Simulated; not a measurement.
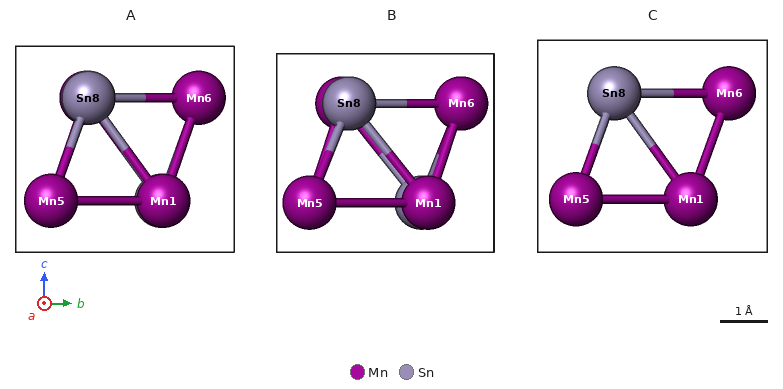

3 geometries from one relaxation of solid Mn3Sn (set up in P6_3/mmc) (coarse preliminary run), in shuffled order. The picture is a ball-and-stick view of the cell of the calculation, seen along the a axis.

Computed with DFT PBEsol, scalar-relativistic, plane waves, PAW. Set-up: plane-wave cutoff 420 eV; k-point mesh 6 × 6 × 4; occupations gaussian; smearing width 0.1 eV; collinear spin; cell and atoms relaxed; force threshold 0.05 eV/Å; at most 80 steps.

Put them in the order of the run, from the start to the converged end.

C, A, B. They are steps 0, 1, 5, at +1.370 eV per cell of the calculation, +0.526 eV per cell of the calculation relative to the last. The largest moves relative to the cell, 0.15 Å, are those of Mn atoms. Sn stays in place. The drawn cell changes as follows: a = b 5.670 → 5.366 Å (−5.4 %), c 4.530 → 4.241 Å (−6.4 %); the volume changes by −16.2 %. Near-neighbour distances that change, for instance: Mn–Mn 2.841 → 2.432 Å, Mn–Mn 2.796 → 2.543 Å, Mn–Sn 2.835 → 2.687 Å, Mn–Mn 2.829 → 2.933 Å. The space group stays P6_3/mmc (No. 194). After 4 accepted moves (5 points after the start) the energy has fallen by 1.370 eV per cell of the calculation. The largest force component goes from 0.4 to 0.0066 eV/Å. The pressure goes from −9.09 to −0.03 GPa. At 1 point the geometry stayed and the basis and grid were re-selected for the new cell (energy shift of 6.8 meV per cell of the calculation at most each time). The run may lie on a higher electronic state than the lowest, so the end point isn't shown to be the ground-state structure. The run took 53 s on 2 threads of Intel(R) Xeon(R) 6975P-C (Granite Rapids), with other jobs on the host, peak memory 0.78 GiB.
